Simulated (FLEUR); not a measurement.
**Energy of TiRh along an even scaling of the cell**

System: TiRh (2 atoms in the cell).
Method: Kohn-Sham DFT of a periodic cell, LDA, all-electron, no spin polarisation (FLEUR MaX-R8.1 (later development tree)).

The 5 runs differ only in the geometry, by an even scaling of the cell at fixed fractional positions. The structure derives from a Materials Project entry.

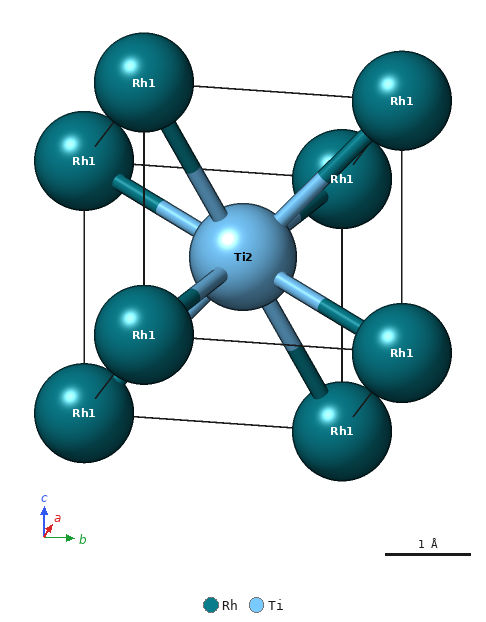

Figure 1. The structure of run 3 (ball-and-stick view of the cell of the calculation, seen at an oblique angle; atoms are numbered from 1 in the order of the input). An atom can appear more than once, as a periodic image.

## Input of run 3
```
<?xml version="1.0" encoding="UTF-8" standalone="no"?>
<fleurInput fleurInputVersion="0.39">
   <comment>
      TiRh                                                                                                
   </comment>
   <calculationSetup>
      <cutoffs Kmax="4.67" Gmax="14.5" GmaxXC="14.5" numbands="0"/>
      <scfLoop itmax="60" minDistance="0.00001" maxIterBroyd="15" imix="Anderson" alpha="0.05" precondParam="0.0" spinf="2.0" sdNocoIR="T"/>
      <coreElectrons ctail="T" frcor="F" kcrel="0" coretail_lmax="0"/>
      <xcFunctional name="vwn" relativisticCorrections="F"/>
      <magnetism jspins="1"/>
      <soc l_soc="F" theta="0.0" phi="0.0" spav="F"/>
      <expertModes spex="0" secvar="F"/>
      <geometryOptimization l_f="F" forcealpha="1.0" forcemix="BFGS" epsdisp="0.00001" epsforce="0.00001"/>
      <ldaU l_linMix="F" mixParam="0.05" spinf="1.0"/>
   </calculationSetup>
   <cell>
      <bzIntegration valenceElectrons="29.0" mode="hist" fermiSmearingEnergy="0.00183747">
         <kPointListSelection listName="default-1"/>
         <!-- k-points included here -->
         <xi:include xmlns:xi="http://www.w3.org/2001/XInclude" href="kpts.xml"> </xi:include>
      </bzIntegration>
      <!-- symmetry operations included here -->
      <xi:include xmlns:xi="http://www.w3.org/2001/XInclude" href="sym.xml"> </xi:include>
      <bulkLattice scale="1.0000000000">
         <bravaisMatrix>
            <row-1>    5.8868786028061688     0.0000000000000000     0.0000000000000000</row-1>
            <row-2>    0.0000000000000000     5.8868786028061688     0.0000000000000000</row-2>
            <row-3>    0.0000000000000000     0.0000000000000000     5.8868786028061688</row-3>
         </bravaisMatrix>
      </bulkLattice>
   </cell>
   <atomSpecies>
      <species name="Rhodium (Rh)" element="Rh" atomicNumber="45">
         <mtSphere radius="2.48" gridPoints="843" logIncrement="0.015"/>
         <atomicCutoffs lmax="10" lnonsphr="10"/>
         <electronConfig flipSpins="F">
            <coreConfig>(1s1/2) (2s1/2) (2p1/2) (2p3/2) (3s1/2) (3p1/2) (3p3/2) (3d3/2) (3d5/2)</coreConfig>
            <valenceConfig>(4s1/2) (4p1/2) (4p3/2) (5s1/2) (4d3/2) (4d5/2)</valenceConfig>
            <stateOccupation state="(5s1/2)" spinUp="0.500000" spinDown="0.500000"/>
            <stateOccupation state="(4d3/2)" spinUp="1.600000" spinDown="1.600000"/>
            <stateOccupation state="(4d5/2)" spinUp="2.400000" spinDown="2.400000"/>
         </electronConfig>
         <energyParameters s="5" p="5" d="4" f="4"/>
         <lo type="SCLO" l="0" n="4" eDeriv="0"/>
         <lo type="SCLO" l="1" n="4" eDeriv="0"/>
         <lo type="SCLO" l="1" n="4" eDeriv="1"/>
         <lo type="SCLO" l="2" n="4" eDeriv="2"/>
         <lo type="SCLO" l="3" n="4" eDeriv="2"/>
      </species>
      <species name="Titanium (Ti)" element="Ti" atomicNumber="22">
         <mtSphere radius="2.1" gridPoints="717" logIncrement="0.017"/>
         <atomicCutoffs lmax="9" lnonsphr="9"/>
         <electronConfig flipSpins="F">
            <coreConfig>(1s1/2) (2s1/2) (2p1/2) (2p3/2)</coreConfig>
            <valenceConfig>(3s1/2) (3p1/2) (3p3/2) (4s1/2) (3d3/2) (3d5/2)</valenceConfig>
            <stateOccupation state="(3d3/2)" spinUp="0.400000" spinDown="0.400000"/>
            <stateOccupation state="(3d5/2)" spinUp="0.600000" spinDown="0.600000"/>
         </electronConfig>
         <energyParameters s="4" p="4" d="3" f="4"/>
         <lo type="SCLO" l="0" n="3" eDeriv="0"/>
         <lo type="SCLO" l="1" n="3" eDeriv="0"/>
         <lo type="SCLO" l="1" n="3" eDeriv="1"/>
         <lo type="SCLO" l="2" n="3" eDeriv="2"/>
         <lo type="SCLO" l="3" n="4" eDeriv="2"/>
      </species>
   </atomSpecies>
   <atomGroups>
      <atomGroup species="Rhodium (Rh)">
         <relPos label="                   1">.0000000000 .0000000000 .0000000000</relPos>
         <force calculate="T" relaxXYZ="TTT"/>
      </atomGroup>
      <atomGroup species="Titanium (Ti)">
         <relPos label="                   2">1.000/2.000 1.000/2.000 1.000/2.000</relPos>
         <force calculate="T" relaxXYZ="TTT"/>
      </atomGroup>
   </atomGroups>
   <output dos="F" band="F" slice="F">
      <checks vchk="F" cdinf="F"/>
      <bandDOS minEnergy="-.5*Htr" maxEnergy="0.5*Htr" sigma="0.015" storeEVData="T"/>
      <vacuumDOS vacdos="F" integ="F" star="F" nstars="0" locx1="0.0" locy1="0.0" locx2="0.0" locy2="0.0" nstm="0" tworkf="0.0"/>
      <unfoldingBand unfoldBand="F" supercellX="1" supercellY="1" supercellZ="1"/>
      <plotting iplot="0" polar="F">
         <plot TwoD="T" vec1="  1.0  0.0  0.0" vec2="  0.0  1.0  0.0" vec3="  0.0  0.0  1.0" zero="  0.0  0.0  0.0" file="plot"/>
      </plotting>
      <chargeDensitySlicing numkpt="0" minEigenval="0.0" maxEigenval="0.0" nnne="0" pallst="F"/>
      <specialOutput eonly="F"/>
      <moessbauerParams electricFieldGradient="T" isomerShift="T" coreHyperfine="T" valenceHyperfine="T"/>
      <magneticCircularDichroism mcd="F" energyLo="-10.0" energyUp="0.0"/>
   </output>
  <!-- We include the file relax.xml here to enable relaxations (see documentation) -->
  <xi:include xmlns:xi="http://www.w3.org/2001/XInclude" href="relax.xml"> <xi:fallback/> </xi:include>
</fleurInput>
```

Command:
```bash
inpgen -f crystal.txt -profile fastHighL; fleur_MPI
```

Lattice vectors (Å) and fractional positions of run 3:
```
   3.115202    0.000000    0.000000
   0.000000    3.115202    0.000000
   0.000000    0.000000    3.115202
Rh  0.000000  0.000000  0.000000
Ti  0.500000  0.500000  0.500000
```

Run 2 has the same physical settings and fractional positions; its lattice vectors (Å) are:
```
   3.073100    0.000000    0.000000
   0.000000    3.073100    0.000000
   0.000000    0.000000    3.073100
```

## Results, with one run withheld

```csv
run,volume per atom (Å³),"free energy per atom, from the lowest run given (meV)"
1,14.209,0.00
2,14.511,?
3,15.116,43.61
4,15.720,104.68
5,16.023,142.76
```

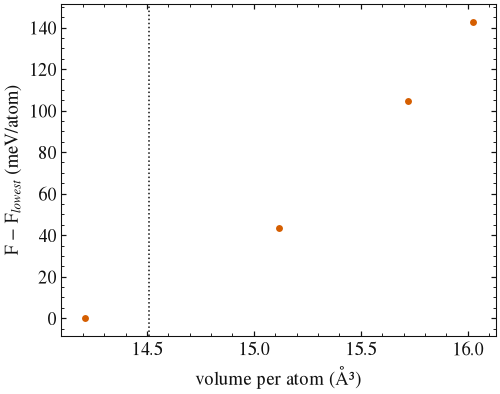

Figure 2. Free energy per atom of the runs given; the dotted line marks run 2.

What should run 2 give?

A quadratic polynomial in V^(−2/3) (the Birch–Murnaghan form), fitted to the 4 runs given, misses them by at most 0.12 meV per atom. With x = V^(−2/3) − 0.16268 Å⁻², it reads F = 54.386 − 12665 x + 7.2924e+05 x² (meV per atom). At run 2 it gives 7.22 meV per atom, and the run itself gives 7.10. The fit has no minimum inside this range.

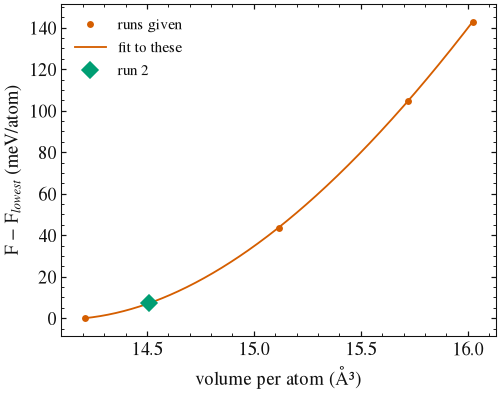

Figure 3. The fit and the withheld run.

## Output (run 2)
```
Welcome to FLEUR        (www.flapw.de)
      MaX-Release 8.1          (www.max-centre.eu)

 ========== k-point set info ==========
 Selected k-point list: default-1
 k-point list type: mesh
 9 x 9 x 9
 Number of k points: 35

 ------------Calculation Setup---------------------------
 Number of MPI-tasks      :            1
 Number of PE/node        :            1
 Number of OMP-threads    :            1
 Most efficient MPI parallelization for:
           1           5           7          35
 Additional eigenvalue parallelization possible
 Number of basis functions:          415
 Approximate size of matrices (H+S) per k-point:         0.003 GB
 --------------------------------------------------------

 Iteration:     1   Distance:      20.85456376 me/bohr^3

 Iteration:     2   Distance:      13.91392902 me/bohr^3

 Iteration:     3   Distance:       8.48451969 me/bohr^3

 Iteration:     4   Distance:       5.03721488 me/bohr^3

 Iteration:     5   Distance:       6.42460188 me/bohr^3

 Iteration:     6   Distance:       2.44850181 me/bohr^3

 Iteration:     7   Distance:       0.57141460 me/bohr^3

 Iteration:     8   Distance:       0.16419828 me/bohr^3

 Iteration:     9   Distance:       0.09638154 me/bohr^3

 Iteration:    10   Distance:       0.05276169 me/bohr^3

 Iteration:    11   Distance:       0.03425695 me/bohr^3

 Iteration:    12   Distance:       0.00164260 me/bohr^3

 Iteration:    13   Distance:       0.00068204 me/bohr^3

 Iteration:    14   Distance:       0.00009151 me/bohr^3

 Iteration:    15   Distance:       0.00003170 me/bohr^3

 Iteration:    16   Distance:       0.00002778 me/bohr^3

 Iteration:    17   Distance:       0.00000688 me/bohr^3

 ********************************************************************
 Run finished successfully
 Stop message:
   all done
 ********************************************************************
```

Run times: 5 timed runs behind this (LDA equation of state; inputs of 2 atoms) took 63 to 81 s of wall time each (median 75 s), on one thread of Arm Neoverse N1. The hosts were shared with other jobs.
